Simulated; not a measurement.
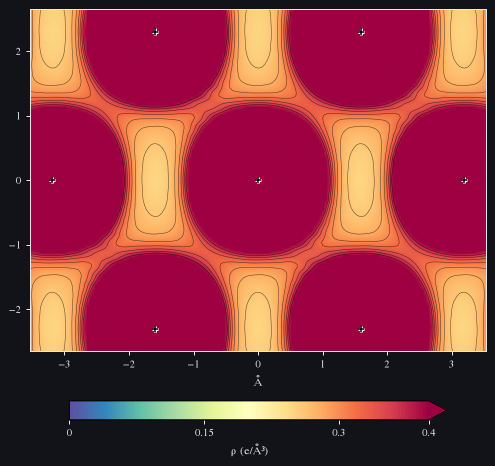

The valence electron density on a plane through atoms (crosses mark nuclei in the plane).

Theory: DFT, PBE, PAW with the program's default frozen-core files, scalar-relativistic.

Candidates:
A. Ta, a = 3.19 Å, b = 3.19 Å, c = 3.32 Å, α = 90.00°, β = 90.00°, γ = 90.00°. Space group I4/mmm; computed pressure about 18 GPa in this cell; computed without spin polarisation.
B. TaO$_{2}$, a = 3.04 Å, b = 3.04 Å, c = 5.67 Å, α = 90.00°, β = 90.00°, γ = 120.00°. Space group P-3m1; a generated structure, not necessarily the stable one; computed without spin polarisation.
C. RbH, a = 6.12 Å, b = 6.12 Å, c = 6.12 Å, α = 90.00°, β = 90.00°, γ = 90.00°. Space group Fm-3m.

### Which candidate gave the map?

Candidate A: Ta on the (101̄) plane of the conventional cell, which holds Ta. Ta–Ta (2.80 Å): the density is about 0.33 e/Å³ at the midpoint.

Time and hardware: 3 timed runs behind this took 1.7 s to 2.6 min of wall time each, on one thread of AMD EPYC 9R14 (Zen 4) or Intel Xeon Platinum 8488C (Sapphire Rapids). The hosts were shared with other jobs. The program was a development build.
